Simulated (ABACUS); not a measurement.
## InP: geometry relaxation (part 1 of 2)

- system: InP (2 atoms in the cell)
- method: Kohn-Sham DFT of a periodic cell, rPW86PBE, GBRV ultrasoft 1.5 PBE, no spin polarisation (ABACUS 3.10.1)

The structure derives from an entry of the Crystallography Open Database.

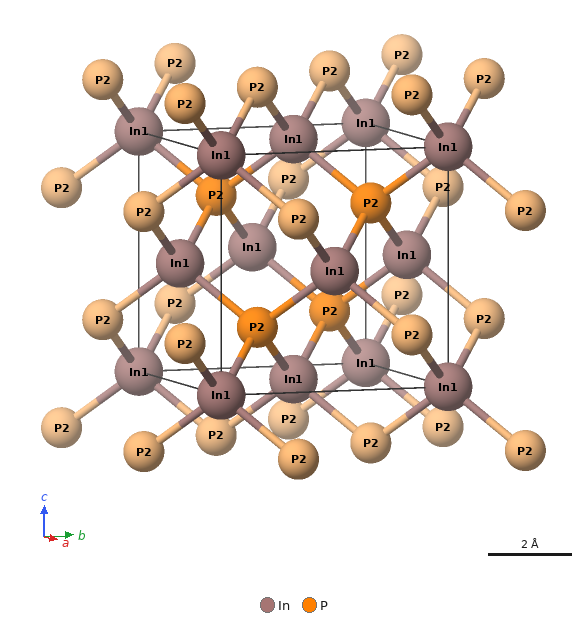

Fig. 1: The input geometry (ball-and-stick view of the cell 4 times as large as that of the calculation, set on its symmetry axes, seen slightly off an axis; neighbours outside the cell are drawn fainter; atoms are numbered from 1 in the order of the input). Near neighbours in the crystal (not all of them lie inside the picture): In has 4 P at 2.54 Å; P has 4 In at 2.54 Å.

**Key numbers**

```json
{"quantity": "outcome", "value": "converged"}
{"quantity": "space group (tolerance 0.01 Å)", "value": "F-43m (216)"}
{"quantity": "electrons treated", "value": "18"}
{"quantity": "free energy", "value": "−2032.5939 eV"}
{"quantity": "Fermi energy", "value": "6.159 eV"}
{"quantity": "gap on the k-point mesh", "value": "0.18 eV"}
{"quantity": "pressure", "value": "0.01 GPa"}
{"quantity": "final volume", "value": "54.70 Å³"}
{"quantity": "largest force (length of the vector) at the end", "value": "under 0.001 eV/Å"}
{"quantity": "final cell", "value": "a = 4.261 Å, b = 4.261 Å, c = 4.261 Å, α = 60.00°, β = 60.00°, γ = 60.00°"}
{"quantity": "hardware", "value": "4 threads of AMD EPYC (Zen 3), 16 GiB of memory available, shared host"}
```

**The input**
```
INPUT_PARAMETERS
suffix              InP
calculation         cell-relax
basis_type          pw
pseudo_dir          ./
latname             fcc
symmetry            1
dft_functional      GGA_X_RPW86+GGA_C_PBE
ecutwfc             40
pseudo_rcut         10
nspin               1
nbands              13
ks_solver           dav
smearing_method     fd
smearing_sigma      0.00367493
scf_thr             1e-08
scf_nmax            100
mixing_type         broyden
mixing_beta         0.7
cal_force           1
cal_stress          1
ecutrho             320
relax_nmax          60
force_thr_ev        0.02
relax_method        cg
out_stru            1
stress_thr          0.5
kpar                4
```

**File STRU**
```
ATOMIC_SPECIES
In 114.8180 in_pbe_v1.4.uspp.F.UPF
P 30.9738 p_pbe_v1.5.uspp.F.UPF

LATTICE_CONSTANT
11.0756848164

ATOMIC_POSITIONS
Direct

In
0.0
1
0.0000000000 0.0000000000 0.0000000000 1 1 1

P
0.0
1
0.2500000000 0.2500000000 0.2500000000 1 1 1
```

**File KPT**
```
K_POINTS
0
Gamma
6 6 6 0 0 0
```

Launch command:
```bash
OMP_NUM_THREADS=1 mpirun -np 4 abacus > log
```

**What the program printed**
```
ABACUS v3.10.1

               Atomic-orbital Based Ab-initio Computation at UStc

 ------------------------------------------------------------------------------------

 READING GENERAL INFORMATION
                           global_out_dir = OUT.InP/
                           global_in_card = INPUT
                               pseudo_dir = ./
                              orbital_dir =
                                    DSIZE = 4
                                    GSIZE = 1

 READING UNITCELL INFORMATION
                                    ntype = 2
                  lattice constant (Bohr) = 11.0757
              lattice constant (Angstrom) = 5.861

 READING ATOM TYPE 1
                               atom label = In
                      L=0, number of zeta = 1
                      L=1, number of zeta = 1
                      L=2, number of zeta = 1
             number of atom for this type = 1

 READING ATOM TYPE 2
                               atom label = P
                      L=0, number of zeta = 1
                      L=1, number of zeta = 1
                      L=2, number of zeta = 1
             number of atom for this type = 1

                        TOTAL ATOM NUMBER = 2
DIRECT COORDINATES
    atom                   x                   y                   z     mag                  vx                  vy                  vz
taud_In1            0.0000000000        0.0000000000        0.0000000000  0.0000        0.0000000000        0.0000000000        0.0000000000
taud_P1            0.2500000000        0.2500000000        0.2500000000  0.0000        0.0000000000        0.0000000000        0.0000000000

                          Volume (Bohr^3) = 339.666
                             Volume (A^3) = 50.3332

 Lattice vectors: (Cartesian coordinate: in unit of a_0)
                 -0.5                  +0                +0.5
                   +0                +0.5                +0.5
                 -0.5                +0.5                  +0
 Reciprocal vectors: (Cartesian coordinate: in unit of 2 pi/a_0)
                   -1                  -1                  +1
                   +1                  +1                  +1
                   -1                  +1                  -1
 The esolver type has been set to : ksdft_pw

                PAO radial cut off (Bohr) = 10

 Read in pseudopotential file is in_pbe_v1.4.uspp.F.UPF
                     pseudopotential type = US
          exchange-correlation functional = PBE
                 nonlocal core correction = 1
                        valence electrons = 13
                                     lmax = 2
                           number of zeta = 3
                     number of projectors = 6
                           L of projector = 0
                           L of projector = 0
                           L of projector = 1
                           L of projector = 1
                           L of projector = 2
                           L of projector = 2
 XC functional updated to : GGA_X_RPW86+GGA_C_PBE
          exchange-correlation functional = GGA_X_RPW86+GGA_C_PBE
                PAO radial cut off (Bohr) = 10

 Read in pseudopotential file is p_pbe_v1.5.uspp.F.UPF
                     pseudopotential type = US
          exchange-correlation functional = PBE
                 nonlocal core correction = 1
                        valence electrons = 5
                                     lmax = 2
                           number of zeta = 2
                     number of projectors = 6
                           L of projector = 0
                           L of projector = 0
                           L of projector = 1
                           L of projector = 1
                           L of projector = 2
                           L of projector = 2
 XC functional updated to : GGA_X_RPW86+GGA_C_PBE
          exchange-correlation functional = GGA_X_RPW86+GGA_C_PBE
     initial pseudo atomic orbital number = 13

 SETUP THE ELECTRONS NUMBER
            electron number of element In = 13
      total electron number of element In = 13
             electron number of element P = 5
       total electron number of element P = 5
            AUTOSET number of electrons:  = 18
                           occupied bands = 9
                                   NBANDS = 13
                                   NLOCAL = 18

%%%%%%%%%%%%%%%%%%%%%%%%%%%%%%%%%%%%%%%%%%%%%%%%%%%%%%%%%%%%%%%%%%%%%%%%%%%%%%%%%%%%%%%%%%%%%%%%%%%%%%%%%%
 Warning: the number of valence electrons in pseudopotential > 3 for In: [Kr] 4d10 5s2 5p1
 Pseudopotentials with additional electrons can yield (more) accurate outcomes, but may be less efficient.
 If you're confident that your chosen pseudopotential is appropriate, you can safely ignore this warning.
%%%%%%%%%%%%%%%%%%%%%%%%%%%%%%%%%%%%%%%%%%%%%%%%%%%%%%%%%%%%%%%%%%%%%%%%%%%%%%%%%%%%%%%%%%%%%%%%%%%%%%%%%%

 SETUP THE PLANE WAVE BASIS
 energy cutoff for charge/potential (unit:Ry) = 160
            fft grid for charge/potential = [ 32, 32, 32 ]
                        fft grid division = [ 1, 1, 1 ]
        big fft grid for charge/potential = [ 45, 45, 45 ]
                                     nbxx = 91125
                                     nrxx = 32768

 SETUP PLANE WAVES FOR CHARGE/POTENTIAL
                    number of plane waves = 11575
                         number of sticks = 673

 PARALLEL PW FOR CHARGE/POTENTIAL
     PROC   COLUMNS(POT)             PW
        1            673          11575
 --------------- sum -------------------
        1            673          11575
                            number of |g| = 167
                                  max |g| = 492
                                  min |g| = 0

 energy cutoff for dense charge/potential (unit:Ry) = 320
      fft grid for dense charge/potential = [ 45, 45, 45 ]
                                     nrxx = 91125

 SETUP PLANE WAVES FOR dense CHARGE/POTENTIAL
                    number of plane waves = 32743
                         number of sticks = 1357

 PARALLEL PW FOR dense CHARGE/POTENTIAL
     PROC   COLUMNS(POT)             PW
        1           1357          32743
 --------------- sum -------------------
        1           1357          32743
                            number of |g| = 333
                                  max |g| = 992
                                  min |g| = 0

----------- Double Check Mixing Parameters Begin ------------
mixing_type: broyden
mixing_beta: 0.7
mixing_gg0: 1
mixing_gg0_min: 0.1
mixing_ndim: 8
----------- Double Check Mixing Parameters End ------------

 LATTICE VECTORS: (CARTESIAN COORDINATE: IN UNIT OF A0)
                 -0.5                  +0                +0.5
                   +0                +0.5                +0.5
                 -0.5                +0.5                  +0
                       right hand lattice = 1
                                   NORM_A = 0.707107
                                   NORM_B = 0.707107
                                   NORM_C = 0.707107
                           ALPHA (DEGREE) = 60
                           BETA  (DEGREE) = 60
                           GAMMA (DEGREE) = 60

 The lattice vectors have been changed (STRU_SIMPLE.cif)

(for optimal symmetric configuration:)
                             BRAVAIS TYPE = 3
                     BRAVAIS LATTICE NAME = 03. Cubic F (face-centered)
                                    ibrav = 3
                                    IBRAV = 3
                                  BRAVAIS = FACE CENTERED CUBIC
                       LATTICE CONSTANT A = 1
Original cell was already a primitive cell.
                        ROTATION MATRICES = 48
              PURE POINT GROUP OPERATIONS = 24
                   SPACE GROUP OPERATIONS = 24
                                       C2 = 3
                                       C3 = 8
                                       C4 = 0
                                       C6 = 0
                                       S1 = 6
                                       S3 = 0
                                       S4 = 6
                                       S6 = 0
                              POINT GROUP = T_d
                                       C2 = 3
                                       C3 = 8
                                       C4 = 0
                                       C6 = 0
                                       S1 = 6
                                       S3 = 0
                                       S4 = 6
                                       S6 = 0
               POINT GROUP IN SPACE GROUP = T_d

 SETUP K-POINTS
                                    nspin = 1
                   Input type of k points = Monkhorst-Pack(Gamma)
                                   nkstot = 216
                       right hand lattice = 1
(for reciprocal lattice: )
                             BRAVAIS TYPE = 2
                     BRAVAIS LATTICE NAME = 02. Cubic I (body-centered)
                                    ibrav = 2
                       right hand lattice = 1
(for k-lattice: )
                             BRAVAIS TYPE = 2
                     BRAVAIS LATTICE NAME = 02. Cubic I (body-centered)
                                    ibrav = 2
                       right hand lattice = 1
                        ROTATION MATRICES = 48
                               nkstot_ibz = 16
K-POINTS REDUCTION ACCORDING TO SYMMETRY
     IBZ    DIRECT_X    DIRECT_Y    DIRECT_Z  WEIGHT  ibz2bz
       1  0.00000000  0.00000000  0.00000000  0.0046       0
       2  0.16666667  0.16666667  0.16666667  0.0370       1
       3  0.33333333  0.33333333  0.33333333  0.0370       2
       4  0.50000000  0.50000000  0.50000000  0.0185       3
       5  0.16666667  0.16666667  0.00000000  0.0278       7
       6  0.33333333  0.33333333  0.16666667  0.1111       8
       7  0.50000000  0.50000000  0.33333333  0.1111       9
       8  0.50000000  0.33333333  0.33333333  0.1111      10
       9  0.33333333  0.16666667  0.16666667  0.0556      11
      10  0.33333333  0.33333333  0.00000000  0.0278      14
      11  0.50000000  0.50000000  0.16666667  0.1111      15
      12 -0.33333333  0.33333333  0.33333333  0.0556      16
      13  0.50000000  0.50000000  0.00000000  0.0139      21
      14  0.50000000  0.33333333  0.16666667  0.1111      51
      15  0.50000000  0.33333333 -0.33333333  0.1111      52
      16  0.50000000  0.33333333 -0.16666667  0.0556      58

                               nkstot now = 16
[... K-POINTS DIRECT COORDINATES: 16 rows ...]

           k-point number in this process = 4
       minimum distributed K point number = 4
[... stars of the k points ...]

[... K-POINTS CARTESIAN COORDINATES: 4 rows ...]

[... K-POINTS DIRECT COORDINATES: 4 rows ...]

 SETUP PLANE WAVES FOR WAVE FUNCTIONS
     energy cutoff for wavefunc (unit:Ry) = 40
              fft grid for wave functions = [ 32, 32, 32 ]
                    number of plane waves = 1837
                         number of sticks = 199

 PARALLEL PW FOR WAVE FUNCTIONS
     PROC   COLUMNS(POT)             PW
        1            199           1837
 --------------- sum -------------------
        1            199           1837

 SETUP NONLOCAL PSEUDOPOTENTIALS IN PLANE WAVE BASIS
 In non-local projectors:
 projector 1 L=0
 projector 2 L=0
 projector 3 L=1
 projector 4 L=1
 projector 5 L=2
 projector 6 L=2
 P non-local projectors:
 projector 1 L=0
 projector 2 L=0
 projector 3 L=1
 projector 4 L=1
 projector 5 L=2
 projector 6 L=2
      TOTAL NUMBER OF NONLOCAL PROJECTORS = 36

 Init Non-Local PseudoPotential table :
 Init Non-Local-Pseudopotential done.

                                     npwx = 1459

 Make real space PAO into reciprocal space.
       max mesh points in Pseudopotential = 769
     dq(describe PAO in reciprocal space) = 0.01
                                    max q = 1272

 number of pseudo atomic orbitals for In is 3
WARNING: norm of atomic wavefunction # 3 of atomic type In is 0.999987, renormalized

 number of pseudo atomic orbitals for P is 2
WARNING: norm of atomic wavefunction # 2 of atomic type P is 0.999973, renormalized

 -------------------------------------------
 STEP OF RELAXATION : 1
 -------------------------------------------
                                 init_chg = atomic

 PW ALGORITHM --------------- ION=   1  ELEC=   1--------------------------------

 Density error is 2.63147642365
                          Error Threshold = 0.01
----------------------------------------------------------
     Energy           Rydberg                 eV
----------------------------------------------------------
 E_KohnSham     -148.2053540222      -2016.4372888096
 E_Harris       -165.2558741326      -2248.4215161736
 E_Fermi        0.5885857130         8.0081194587
----------------------------------------------------------

 PW ALGORITHM --------------- ION=   1  ELEC=   2--------------------------------

 Density error is 0.766190134862
                          Error Threshold = 0.01
----------------------------------------------------------
     Energy           Rydberg                 eV
----------------------------------------------------------
 E_KohnSham     -149.2456726432      -2030.5915497906
 E_Harris       -143.0057197590      -1945.6926353140
 E_Fermi        0.5610332997         7.6332496443
----------------------------------------------------------

 PW ALGORITHM --------------- ION=   1  ELEC=   3--------------------------------

 Density error is 0.00870134305462
                          Error Threshold = 0.00425661186034
----------------------------------------------------------
     Energy           Rydberg                 eV
----------------------------------------------------------
 E_KohnSham     -149.3856279257      -2032.4957390976
 E_Harris       -148.8503844730      -2025.2133783234
 E_Fermi        0.5421379202         7.3761648172
----------------------------------------------------------

 PW ALGORITHM --------------- ION=   1  ELEC=   4--------------------------------
```
